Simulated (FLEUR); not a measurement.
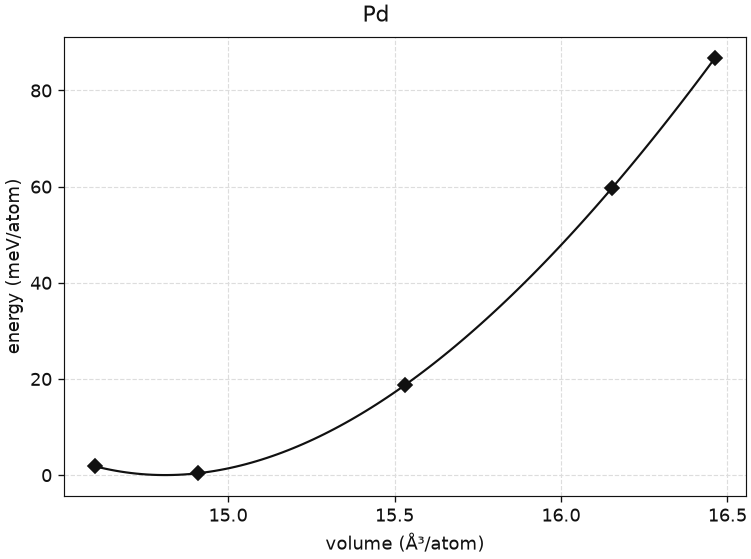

Energy against volume for Pd, space group P6_3/mmc (No. 194).

A third-order Birch–Murnaghan fit gives V0 = 14.81 Å³/atom, B0 = 190 GPa and B′ = 5.5. The energy is 1.84 meV/atom at volume 14.60 Å³/atom and 86.78 meV/atom at 16.46 Å³/atom; the lowest computed point is at volume 14.91 Å³/atom (0.40 meV/atom).

Method: all-electron LAPW DFT, no spin polarisation; energies at scaled volumes of the given cell, shape and fractions fixed, counted from the fit's minimum, third-order Birch-Murnaghan fit (FLEUR MaX-R8.1 (later development tree)). Level: SCAN.

- k mesh: 11×11×6
- occupations: Fermi–Dirac
- smearing width: 0.05 eV
- potentials: all electron
- program settings: basis FLAPW, kmax 4.15 1/bohr

Cell as given: a = 2.784 Å, b = 2.784 Å, c = 4.629 Å, α = 90.00°, β = 90.00°, γ = 120.00°; 2 atoms.

Caveats: the atomic fractions, and in a volume scan the shape, are frozen while scaling, which makes layered, chain and framework solids too stiff.
